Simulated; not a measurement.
## What a change does: single-point calculation on InGaAs2

System: InGaAs2 (12 atoms in the cell).
Method of run 1: DFT PBEsol, scalar-relativistic, plane waves, PAW, no spin polarisation.

The structure derives from a Materials Project entry. Text and figures count atoms from 1; the logs count them from 0 in places.

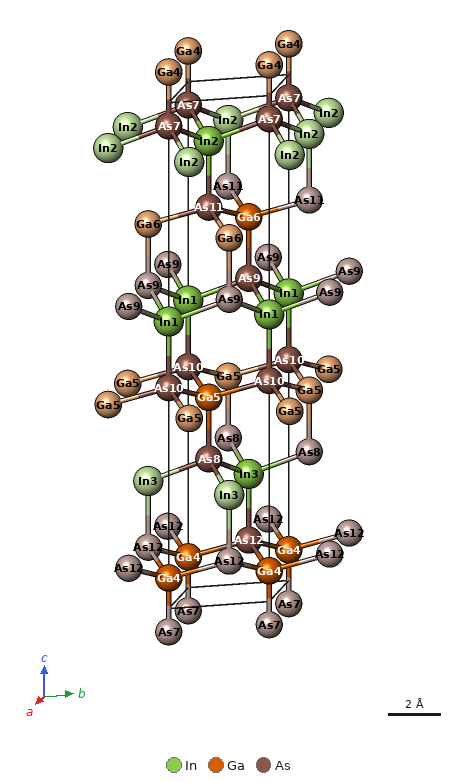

The structure as given in the input (ball-and-stick view of the cell of the calculation, set on other vectors, seen slightly off an axis; neighbours outside the cell are drawn fainter; atoms are numbered from 1 in the order of the input). An atom can appear more than once, as a periodic image.

### Input file, run 1
```yaml
crystal:
  lattice:
    - [-2.0764705985, -3.596552577, 0.0]
    - [2.0764705985, -3.596552577, 0.0]
    - [0.0, 0.0, 20.1239932528]
  atoms:
    - { symbol: In, position: [1.0, 1.0, 0.5675377927] }
    - { symbol: In, position: [0.3333333333, 0.3333333333, 0.9058403188] }
    - { symbol: In, position: [0.6666666667, 0.6666666667, 0.2292352667] }
    - { symbol: Ga, position: [1.0, 1.0, 0.0607326921] }
    - { symbol: Ga, position: [0.3333333333, 0.3333333333, 0.3990352181] }
    - { symbol: Ga, position: [0.6666666667, 0.6666666667, 0.7373377441] }
    - { symbol: As, position: [1.0, 1.0, 0.9541310127] }
    - { symbol: As, position: [0.3333333333, 0.3333333333, 0.2775259607] }
    - { symbol: As, position: [0.6666666667, 0.6666666667, 0.6158284867] }
    - { symbol: As, position: [1.0, 1.0, 0.4366566531] }
    - { symbol: As, position: [0.3333333333, 0.3333333333, 0.7749591791] }
    - { symbol: As, position: [0.6666666667, 0.6666666667, 0.0983541271] }
basis:
  ecutwfc: 420
kpoints:
  mp_grid: { grid: [13, 13, 3] }
hamiltonian:
  xc: pbesol
scf:
  occupations: { method: gaussian, width: 0.15 }
output:
  forces: true
  stress: true
  eigenvalues: true
  write_density: true
  write_potential: true
  elf: true
  volumetric_format: npy
```

Launched with:
```bash
dft run input.yaml --threads 2 --pin off --max-ram 5120MiB --backend cpu --events-out ev --progress --plain --runs-dir out
```

Hardware: 2 threads of AMD EPYC (Zen 5), 32 GiB of memory available, shared host.

### Output, shortened to warnings, some set-up lines, iterations and results (run 1)
```
Basis set: ecut = 420 eV, 5785 PW (Γ), exchange–correlation on 60×60×270 points (8 copies of the dense FFT grid, shifted against one another)
Symmetry: 6 space group operations
k-points: 56 of 507 (time reversal used)
Initial density: superposition of atomic densities (neutral atoms: chi_scale 0, normalization atom), corrected by the library's trained network
[...]
SCF iter   1: F=—  HF=-56686.268972 eV  |F-HF|=—  |Δ(HF+E_count)|=         —  Δρ=4.07e-3  dr2=9.46e-2  ethr=1.77e-3  ⟨swp⟩=5.9  Hψ=22122  notcnv=0
SCF iter   2: F=—  HF=-56686.243123 eV  |F-HF|=—  |Δ(HF+E_count)|=   2.58e-2  Δρ=1.81e-3  dr2=2.00e-2  ethr=5.63e-5  ⟨swp⟩=2.2  Hψ=11215  notcnv=0  defer=1
SCF iter   3: F=—  HF=-56686.239933 eV  |F-HF|=—  |Δ(HF+E_count)|=   3.19e-3  Δρ=7.07e-4  dr2=9.37e-3  ethr=1.19e-5  ⟨swp⟩=2.0  Hψ=6172  notcnv=0  defer=1
SCF iter   4: F=—  HF=-56686.239178 eV  |F-HF|=—  |Δ(HF+E_count)|=   7.55e-4  Δρ=3.43e-4  dr2=8.91e-4  ethr=5.57e-6  ⟨swp⟩=2.0  Hψ=5695  notcnv=0  defer=1
SCF iter   5: F=—  HF=-56686.239339 eV  |F-HF|=—  |Δ(HF+E_count)|=   1.61e-4  Δρ=1.45e-4  dr2=9.06e-5  ethr=5.30e-7  ⟨swp⟩=2.0  Hψ=6195  notcnv=0  defer=1
SCF iter   6: F=—  HF=-56686.239254 eV  |F-HF|=—  |Δ(HF+E_count)|=   8.54e-5  Δρ=5.03e-5  dr2=1.00e-5  ethr=5.39e-8  ⟨swp⟩=2.0  Hψ=10362  notcnv=0  defer=2
SCF iter   7: F=—  HF=-56686.239259 eV  |F-HF|=—  |Δ(HF+E_count)|=   4.79e-6  Δρ=2.32e-5  dr2=1.99e-6  ethr=5.96e-9  ⟨swp⟩=2.0  Hψ=8708  notcnv=0  defer=2
SCF iter   8: F=—  HF=-56686.239260 eV  |F-HF|=—  |Δ(HF+E_count)|=   1.50e-6  Δρ=7.12e-6  dr2=3.88e-7  ethr=1.19e-9  ⟨swp⟩=2.0  Hψ=9830  notcnv=0  defer=2
SCF iter   9: F=-56686.239260 eV  HF=-56686.239261 eV  |F-HF|=4.14e-8  |Δ(HF+E_count)|=   1.95e-7  Δρ=2.78e-6  dr2=8.29e-8  ethr=5.95e-11  ⟨swp⟩=13.1  Hψ=40374  notcnv=0
SCF 1 converged in 9 iterations: F = -56686.239260 eV  dr2 = 8.29e-8
SCF converged after 9 iterations
Free energy (F): -56686.239260 eV
Harris-Foulkes:  -56686.239261 eV  (|F-HF|=4.14e-8)
Internal energy: -56686.237862 eV  (E = F + TS)
E sigma→0 (E₀):  -56686.238561 eV
Entropy (-TS):   -0.001398 eV (-0.117 meV/atom)
Fermi energy:    8.120047 eV
--- Per-component energies (eV) ---
  E_band       = -1895.544303
  E_kinetic    = 1701.204202
  E_local      = -21880.902410  (includes V_loc(G=0)·N_el)
  E_nonlocal   = -1626.364944
  E_hartree    = 10809.997777
  E_xc         = -1318.601578
  E_vxc        = -950.289236  (∫ρ·V_xc dr)
  E_paw        = -28860.781229  (= ΣΔE_a)
  E_vpaw       = -759.190158  (= ΣTr[D̂ρ^β])
  E_aug_tail   = -0.000230  (compensation charges beyond the density's cutoff)
  E_ewald      = -15519.884665
  E_core_change = 9.095213  (= ΣΔE_core)
  E_smearing   = -0.001398  (= −TS)
  E_closure    = -0.000000  (closes the sum)
  Σ components = -56686.239260   (vs F -56686.239260, Δ=0.00e0)
--- Forces (eV/Å), atoms counted from 1 ---
  atom   1  In    -0.00000000    -0.00000000    -0.04643582
  atom   2  In     0.00000000    -0.00000000    -0.24593986
  atom   3  In    -0.00000000    -0.00000000    -0.05734088
  atom   4  Ga     0.00000000    -0.00000000     3.62233844
  atom   5  Ga     0.00000000    -0.00000000    -0.03805748
  atom   6  Ga    -0.00000000    -0.00000000    -0.03487500
  atom   7  As    -0.00000000     0.00000000    -3.68664093
  atom   8  As     0.00000000     0.00000000     0.05483773
  atom   9  As    -0.00000000     0.00000000     0.05344335
  atom  10  As     0.00000000     0.00000000     0.03159922
  atom  11  As    -0.00000000     0.00000000     0.03796197
  atom  12  As    -0.00000000     0.00000000     0.30908277
  max |Σ_I F_I| component: 2.65e-5 eV/Å
--- Stress (GPa, compression-positive) ---
        0.131970       0.000000       0.000000
        0.000000       0.131970       0.000000
        0.000000       0.000000       4.472997
  P = ⅓ Tr σ = 1.5790 GPa (15.790 kbar)
```

For run 2 the input was changed thus:
```diff
-  mp_grid: { grid: [13, 13, 3] }
+  mp_grid: { grid: [6, 6, 2] }
+  dispersion: d3bj
+  convergence: { dr2_threshold: 1.0e-11 }
-  write_density: true
-  write_potential: true
-  elf: true
-  volumetric_format: npy
```

How does run 2 compare with run 1?

The total energies belong to different models, so their difference says nothing on which is more stable or more accurate. The pressure goes from 1.58 to −0.33 GPa. The SCF takes 13 iterations against 9. The irreducible k-points go from 56 to 14. On the same kind of shared host run 2 took about 0.36 times as long.

### Output, shortened to warnings, some set-up lines, iterations and results (run 2)
```
Basis set: ecut = 420 eV, 5785 PW (Γ), exchange–correlation on 60×60×270 points (8 copies of the dense FFT grid, shifted against one another)
Symmetry: 6 space group operations
k-points: 14 of 72 (time reversal used)
Initial density: superposition of atomic densities (neutral atoms: chi_scale 0, normalization atom), corrected by the library's trained network
[...]
SCF iter   1: F=—  HF=-56689.899366 eV  |F-HF|=—  |Δ(HF+E_count)|=         —  Δρ=3.89e-3  dr2=8.45e-2  ethr=1.77e-3  ⟨swp⟩=5.6  Hψ=5480  notcnv=0
SCF iter   2: F=—  HF=-56689.906206 eV  |F-HF|=—  |Δ(HF+E_count)|=   6.84e-3  Δρ=3.40e-3  dr2=1.31e-1  ethr=5.03e-5  ⟨swp⟩=2.0  Hψ=2926  notcnv=0  defer=123
SCF iter   3: F=—  HF=-56689.878041 eV  |F-HF|=—  |Δ(HF+E_count)|=   2.82e-2  Δρ=1.06e-3  dr2=3.78e-2  ethr=5.03e-5  ⟨swp⟩=2.0  Hψ=2508  notcnv=0  defer=123
SCF iter   4: F=—  HF=-56689.872766 eV  |F-HF|=—  |Δ(HF+E_count)|=   5.28e-3  Δρ=2.52e-4  dr2=9.97e-4  ethr=2.25e-5  ⟨swp⟩=1.9  Hψ=1550  notcnv=0  defer=46
SCF iter   5: F=—  HF=-56689.872592 eV  |F-HF|=—  |Δ(HF+E_count)|=   1.74e-4  Δρ=9.61e-5  dr2=2.35e-4  ethr=5.94e-7  ⟨swp⟩=2.0  Hψ=2508  notcnv=0  defer=37
SCF iter   6: F=—  HF=-56689.872571 eV  |F-HF|=—  |Δ(HF+E_count)|=   2.15e-5  Δρ=4.03e-5  dr2=6.75e-6  ethr=1.40e-7  ⟨swp⟩=1.9  Hψ=1472  notcnv=0  defer=32
SCF iter   7: F=—  HF=-56689.872419 eV  |F-HF|=—  |Δ(HF+E_count)|=   1.52e-4  Δρ=1.40e-5  dr2=4.65e-7  ethr=4.02e-9  ⟨swp⟩=2.0  Hψ=2507  notcnv=0  defer=4
SCF iter   8: F=—  HF=-56689.872419 eV  |F-HF|=—  |Δ(HF+E_count)|=   3.21e-7  Δρ=5.27e-6  dr2=2.34e-7  ethr=2.77e-10  ⟨swp⟩=2.0  Hψ=2401  notcnv=0  defer=4
SCF iter   9: F=—  HF=-56689.872419 eV  |F-HF|=—  |Δ(HF+E_count)|=   5.38e-9  Δρ=1.74e-6  dr2=3.59e-8  ethr=1.39e-10  ⟨swp⟩=2.0  Hψ=2037  notcnv=0  defer=4
SCF iter  10: F=—  HF=-56689.872419 eV  |F-HF|=—  |Δ(HF+E_count)|=   1.83e-9  Δρ=7.19e-7  dr2=1.17e-9  ethr=2.13e-11  ⟨swp⟩=2.0  Hψ=1543  notcnv=0  defer=4
SCF iter  11: F=—  HF=-56689.872419 eV  |F-HF|=—  |Δ(HF+E_count)|=  9.60e-10  Δρ=3.33e-7  dr2=3.48e-10  ethr=1.00e-12  ⟨swp⟩=2.0  Hψ=2035  notcnv=0  defer=4
SCF iter  12: F=—  HF=-56689.872419 eV  |F-HF|=—  |Δ(HF+E_count)|=  1.75e-10  Δρ=1.29e-7  dr2=7.06e-11  ethr=1.00e-12  ⟨swp⟩=2.0  Hψ=1485  notcnv=0  defer=4
SCF iter  13: F=-56689.872419 eV  HF=-56689.872419 eV  |F-HF|=1.46e-11  |Δ(HF+E_count)|=  1.46e-11  Δρ=3.56e-8  dr2=6.92e-12  ethr=1.00e-12  ⟨swp⟩=9.9  Hψ=6599  notcnv=0
SCF 1 converged in 13 iterations: F = -56689.872419 eV  dr2 = 6.92e-12
SCF converged after 13 iterations
Free energy (F): -56689.872419 eV
Harris-Foulkes:  -56689.872419 eV  (|F-HF|=1.46e-11)
Internal energy: -56689.868074 eV  (E = F + TS)
E sigma→0 (E₀):  -56689.870246 eV
Entropy (-TS):   -0.004345 eV (-0.362 meV/atom)
Fermi energy:    8.065988 eV
--- Per-component energies (eV) ---
  E_band       = -1894.759816
  E_kinetic    = 1701.433283
  E_local      = -21881.840968  (includes V_loc(G=0)·N_el)
  E_nonlocal   = -1626.251072
  E_hartree    = 10810.857545
  E_xc         = -1318.578958
  E_vxc        = -950.273979  (∫ρ·V_xc dr)
  E_paw        = -28861.000870  (= ΣΔE_a)
  E_vpaw       = -759.542026  (= ΣTr[D̂ρ^β])
  E_aug_tail   = -0.000230  (compensation charges beyond the density's cutoff)
  E_ewald      = -15519.884665
  E_disp       = -3.697353  (pairwise vdW)
  E_core_change = 9.095213  (= ΣΔE_core)
  E_smearing   = -0.004345  (= −TS)
  E_closure    = 0.000000  (closes the sum)
  Σ components = -56689.872419   (vs F -56689.872419, Δ=0.00e0)
--- Forces (eV/Å), atoms counted from 1 ---
  atom   1  In    -0.00000000    -0.00000000    -0.04070890
  atom   2  In     0.00000000    -0.00000000    -0.24581104
  atom   3  In    -0.00000000    -0.00000000    -0.08180901
  atom   4  Ga     0.00000000     0.00000000     3.62583620
  atom   5  Ga     0.00000000    -0.00000000    -0.01816494
  atom   6  Ga    -0.00000000    -0.00000000    -0.00583329
  atom   7  As    -0.00000000     0.00000000    -3.69571119
  atom   8  As    -0.00000000     0.00000000     0.04954191
  atom   9  As    -0.00000000     0.00000000     0.03830739
  atom  10  As     0.00000000     0.00000000     0.02430357
  atom  11  As     0.00000000     0.00000000     0.03429758
  atom  12  As     0.00000000     0.00000000     0.31575140
  max |Σ_I F_I| component: 3.22e-7 eV/Å
--- Stress (GPa, compression-positive) ---
       -1.738347      -0.000000       0.000000
        0.000000      -1.738347       0.000000
        0.000000       0.000000       2.473088
  P = ⅓ Tr σ = -0.3345 GPa (-3.345 kbar)
```

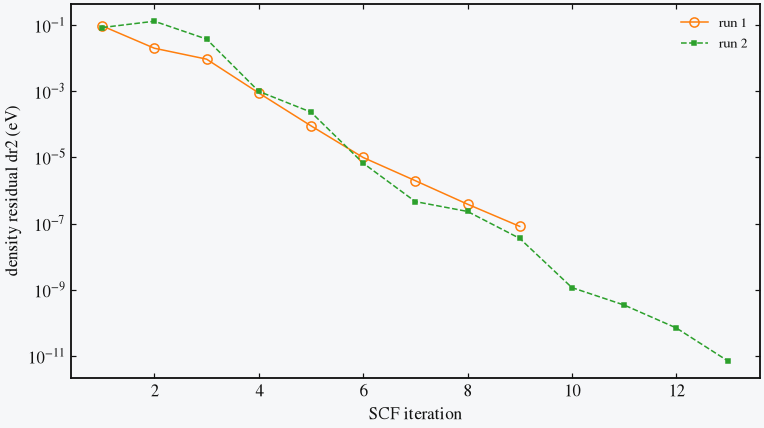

Convergence of the two runs: density residual dr2 against the SCF iteration. Run 1 takes 9 iterations in all, and run 2 takes 13.

### The two runs side by side

| quantity | run 1 | run 2 |
| --- | --- | --- |
| outcome | converged | converged |
| free energy per atom (eV) | −4723.8533 | −4724.1560 |
| gap on the mesh (eV) | 0.00 | 0.00 |
| pressure (GPa) | 1.58 | −0.33 |
| largest force (eV/Å) | 3.687 | 3.696 |
| SCF iterations | 9 | 13 |
| irreducible k-points | 56 | 14 |
| plane waves at Γ | 5785 | 5785 |
| wall time (shared host) | 38 s | 14 s |

For run 2: These settings are looser than, or depart from, a standard set-up, so the numbers are not reference values for this system.
